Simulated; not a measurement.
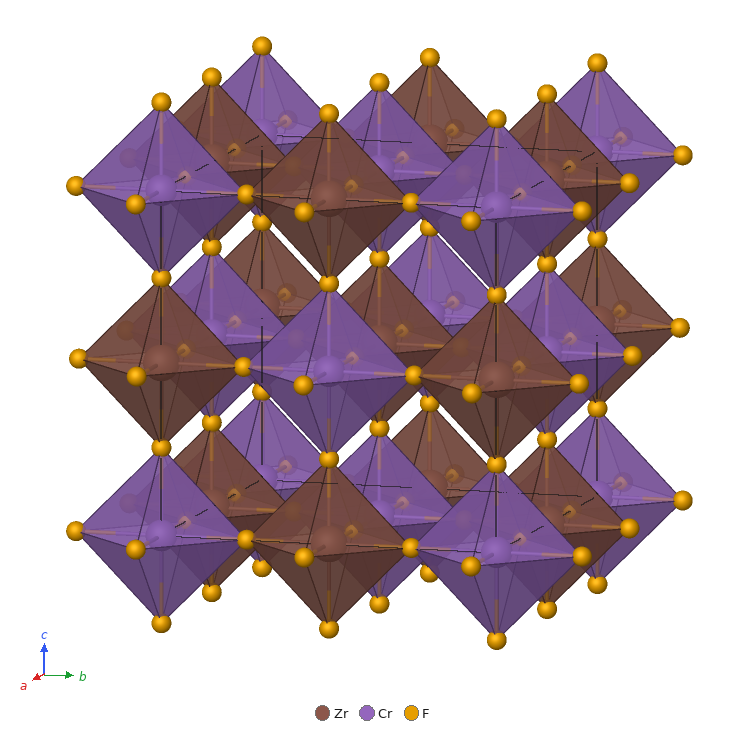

This polyhedral model is shown slightly off an axis. The frame is the conventional unit cell; atoms at its boundary are shown with their periodic copies. Some neighbours outside the box are added.

The composition is ZrCrF6.

> What are the neighbours of Zr?

Six F in an octahedral arrangement.

> What surrounds each F atom?

Each F has one Zr and one Cr in a linear arrangement.

> Does the bonding give isolated units, chains, sheets or a framework?

The bonds build a three-dimensional framework.

> Identify the polyhedra and their connectivity.

The polyhedra are CrF6 octahedra and ZrF6 octahedra; they share corners.

The model was built from a structure listed in the Materials Project. Earlier steps of the study may have refined or changed the cell and positions. The program was used for an electronic-structure calculation on it.

At this level of theory the cell isn't at rest (force components up to 0.9 eV/Å), so its distances can differ from those at equilibrium, the more so the softer the solid.

The PBE+U single point behind this (8 atoms in its input) took 8.5 min of wall time on 2 threads of Arm Neoverse V1, with a peak memory of 3.9 GiB. Command: `dft run input.yaml --threads 2 --pin off --max-ram 5120MiB --backend cpu --events-out ev --progress --plain --runs-dir out`. The host was shared, and the program was a development build.
